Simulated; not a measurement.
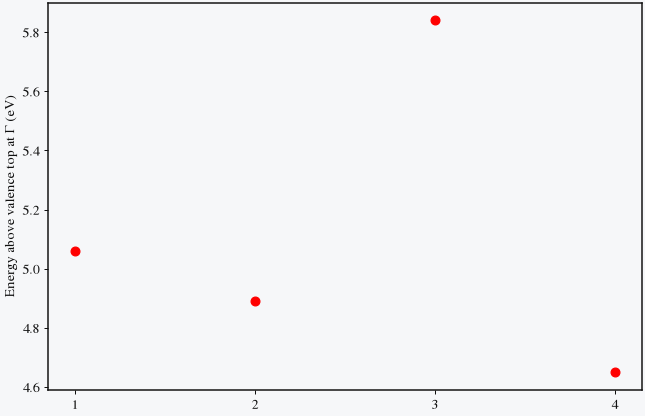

Lowest conduction level at Γ, counted from the valence-band top at Γ, by several methods on one cell of rocksalt NaCl, space group Fm-3m (No. 225), 2 atoms in the primitive cell; cubic a = 5.663 Å. All runs are without spin-orbit coupling and carry no moments.

Question: Which column is which method? They are PBEsol, LDA, r2SCAN and PBE.

Answer: 1 is PBE; 2 is PBEsol; 3 is r2SCAN; 4 is LDA.

```csv
method,program,Γ (eV)
LDA,LAPW,4.65
PBEsol,LAPW,4.89
PBE,LAPW,5.06
r2SCAN,LAPW,5.84
```

Settings. LDA: all-electron LAPW, 7×7×7 k mesh, Fermi-Dirac smearing of 0.03 eV. PBEsol: all-electron LAPW, 7×7×7 k mesh, Fermi-Dirac smearing of 0.03 eV. PBE: all-electron LAPW, 7×7×7 k mesh, Fermi-Dirac smearing of 0.03 eV. r2SCAN: all-electron LAPW, 7×7×7 k mesh, Fermi-Dirac smearing of 0.03 eV.

LDA, GGA and most meta-GGA functionals understate gaps.

Timing: 4 timed runs behind this (inputs of 2 atoms) needed 5.2 to 8.8 s of wall time each, on one thread of Intel Xeon Platinum 8259CL (Skylake/Cascade Lake), where recorded. Some hosts were shared, so the times are rough. The program was a development build.
